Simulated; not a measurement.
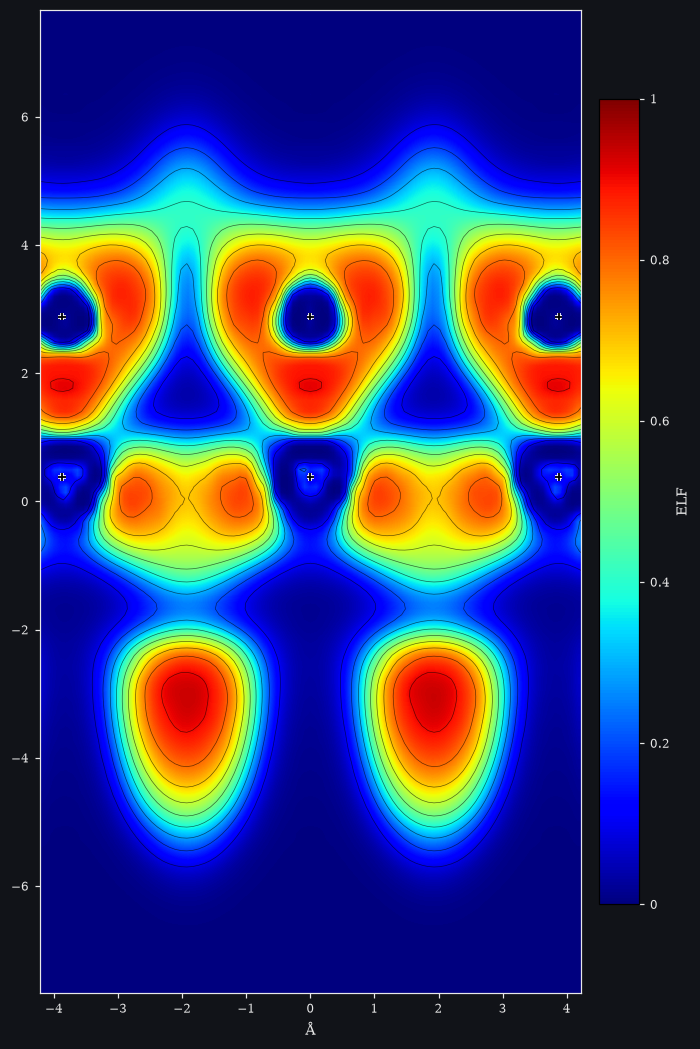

The ELF on a plane through atoms (crosses mark nuclei in the plane).

These are results of DFT r2SCAN, scalar-relativistic, plane waves, PAW, not measurements.

Candidates:
A. TiAl12P12 (slab), a = 7.75 Å, b = 7.75 Å, c = 26.12 Å, α = 90.00°, β = 90.00°, γ = 120.00°. Relaxed with some atoms or directions held in place (force components of up to 1.2 eV/Å remain); spin-polarised.
B. AlP (slab), a = 7.75 Å, b = 7.75 Å, c = 24.12 Å, α = 90.00°, β = 90.00°, γ = 120.00°. Relaxed with some atoms or directions held in place (force components of up to 1.2 eV/Å remain).

Question: Which candidate gave the map?

Answer: Candidate B: AlP on the (100) plane of the calculation cell, a cut from vacuum to vacuum, which holds Al and P. Al–P (2.51 Å): the ELF peaks at about 0.90 between the atoms.

Of two timed runs behind this (r2SCAN relaxation; inputs of 24 to 25 atoms), the shorter took 3.7 min of wall time and the longer 17 min, on 4 threads of Intel Xeon at 2.7 GHz. The hosts were shared, and the program was a development build.
